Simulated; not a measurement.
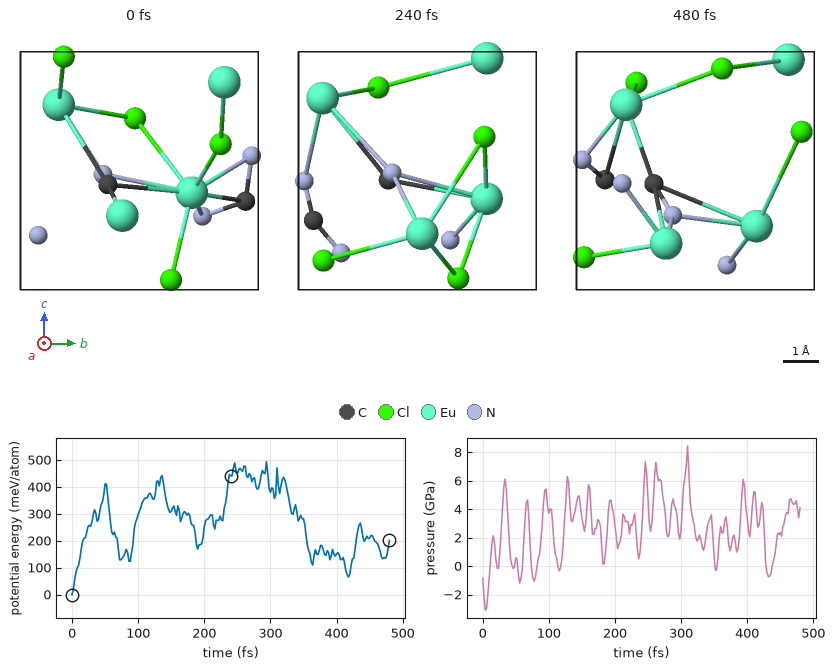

First-principles dynamics of an amorphous cell of composition Eu2CN2Cl2 (14 atoms in the cell), 480 fs long. Frames and the history of the run. A ball-and-stick model of the simulation cell, seen along the a axis. Atoms that leave the cell re-enter on the other side. Bonds to atoms that aren't drawn are left out.

All numbers below come from DFT PBE, scalar-relativistic, plane waves, PAW. Settings: plane-wave cutoff 420 eV; k-point mesh 1 × 1 × 1; Gaussian smearing 0.1 eV; spin collinear; Langevin thermostat (NVT); set temperature 3794 K; time step 2 fs; friction 0.04 per fs.

The input:
```yaml
crystal:
  lattice:
    - [6.9571560724, 0.0, 0.0]
    - [0.0, 6.9571560724, 0.0]
    - [0.0, 0.0, 6.9571560724]
  atoms:
    - { symbol: C, position: [0.6253517895, 0.3634357162, 0.4380032542] }
    - { symbol: C, position: [0.1151628613, -0.0576177961, 0.3680639004] }
    - { symbol: Cl, position: [0.7550984835, 0.1781523926, -0.0241699336] }
    - { symbol: Cl, position: [0.4965172499, 0.628806362, 1.0368518292] }
    - { symbol: Cl, position: [0.1066165531, 0.477436321, 0.7167905892] }
    - { symbol: Cl, position: [0.6905649306, 0.8379383672, 0.6083090498] }
    - { symbol: Eu, position: [0.9678139932, 0.4243271201, 0.3077025983], spin: 7.41 }
    - { symbol: Eu, position: [0.3770425692, 0.1566716326, 0.7738304192], spin: 7.41 }
    - { symbol: Eu, position: [0.9893841576, 0.853335607, 0.8683730733], spin: 7.41 }
    - { symbol: Eu, position: [0.3882761824, 0.7159252931, 0.4043215318], spin: 7.41 }
    - { symbol: "N", position: [0.4615318338, 0.3427285482, 0.4815042188] }
    - { symbol: "N", position: [0.1480231275, 0.0706167858, 0.224909429] }
    - { symbol: "N", position: [0.0562577576, 0.7612121886, 0.3050266485] }
    - { symbol: "N", position: [0.1819895927, 0.9679423503, 0.559174174] }
basis:
  ecutwfc: 420
kpoints:
  mp_grid: { grid: [1, 1, 1] }
hamiltonian:
  xc: pbe
scf:
  occupations: { method: gaussian, width: 0.1 }
  lower_state_search: "off"
  convergence: { dr2_threshold: 1.0e-06 }
output:
  forces: true
  stress: true
  eigenvalues: true
  populations: true
magnetization:
  spin_polarized: true
md:
  timestep: 2.0
  n_steps: 240
  ensemble: nvt_langevin
  friction: 0.04
  temperature: 3794
  initial_velocities: maxwell_boltzmann
  seed: 996477
```

Command:
```bash
dft run input.yaml --threads 8 --pin off --max-ram 14336MiB --backend cpu --events-out ev --progress --plain --runs-dir out
```

> What happens in this trajectory?

The mean temperature in the second half is 3785 K (standard deviation 904 K). The potential energy still changes at the end, so equilibrium isn't shown. The potential energy in the second half lies on average 276 meV per atom above the first frame. The mean pressure there is 3.2 GPa. In the second half of the run the atoms are, in the root-mean-square, this far from where they began (common drift taken out): Cl 1.10 Å, C 1.02 Å, N 0.92 Å, Eu 0.81 Å. Against the typical shortest distance between atoms in the first frame, about 2.4 Å these are large excursions, but over 480 fs one can't yet tell strong vibration from the start of diffusion. Bond changes: one C–N bond breaks at about 30 fs; one N–N bond forms at about 282 fs; one N–N bond breaks at about 314 fs.

Limits of the set-up: the periodic images lie only 7.0 Å apart, so the values are limited by the cell's size; 4f states are treated without a Hubbard U.

The run took 12 min on 8 threads of Arm Neoverse N1, with other jobs on the host, peak memory 0.68 GiB.
